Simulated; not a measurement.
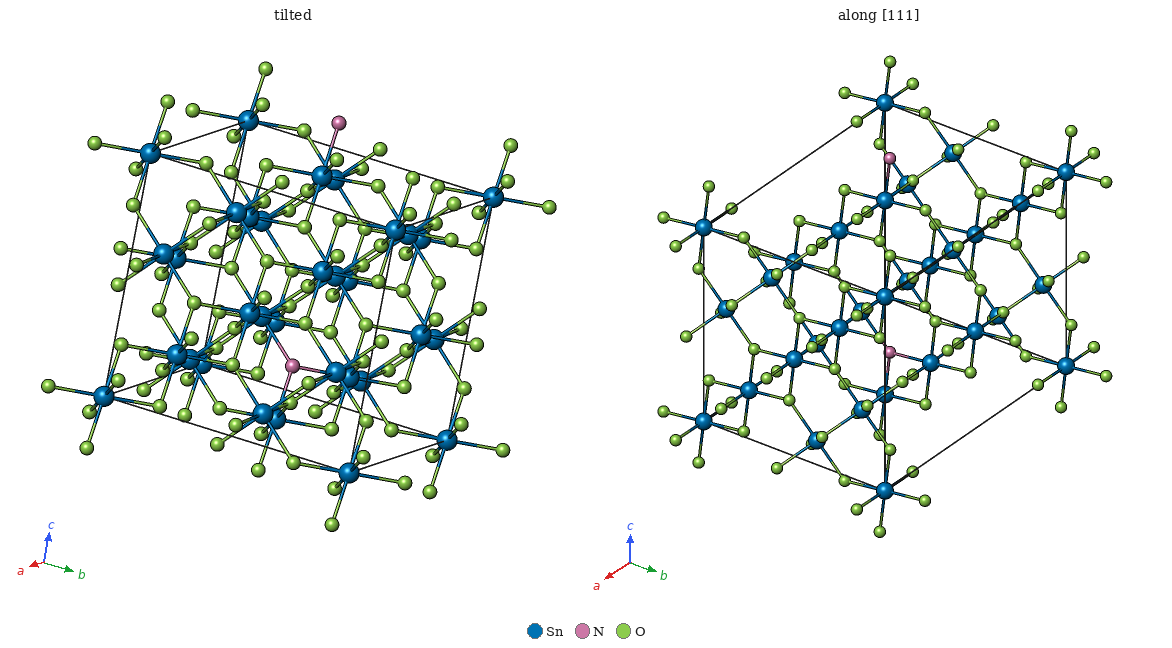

Crystal structure, ball-and-stick style, seen slightly off an axis and along [111]. The outline marks the simulation cell. Some neighbours outside the box are added. Cell: a = 9.410 Å, b = 9.410 Å, c = 9.410 Å, α = 93.02°, β = 118.27°, γ = 118.27°.

Notes on the structure:

Formula: Sn₁₆NO₃₁. It is face-centred orthorhombic, space group Fmm2 (No. 42). Content of the cell: 16 Sn, 1 N, 31 O (Z = 1). Each N has three Sn at about 2.1 Å. O is linked to three Sn at about 2.1 Å. Counting contacts within bonding distance, the coordination numbers are Sn 6. The bonds build a three-dimensional framework.

Origin of the cell: a structure listed in the Materials Project, repeated into a supercell with a point defect put in. The atoms were relaxed in a fixed cell with the program, DFT PBE, scalar-relativistic, plane waves, PAW.

A run of the PBE relaxation behind this (48 atoms in its input) took 3.7 min (wall time) on 4 threads of Arm Neoverse V2, with a peak memory of 3.2 GiB. The host was shared, and the program was a development build.
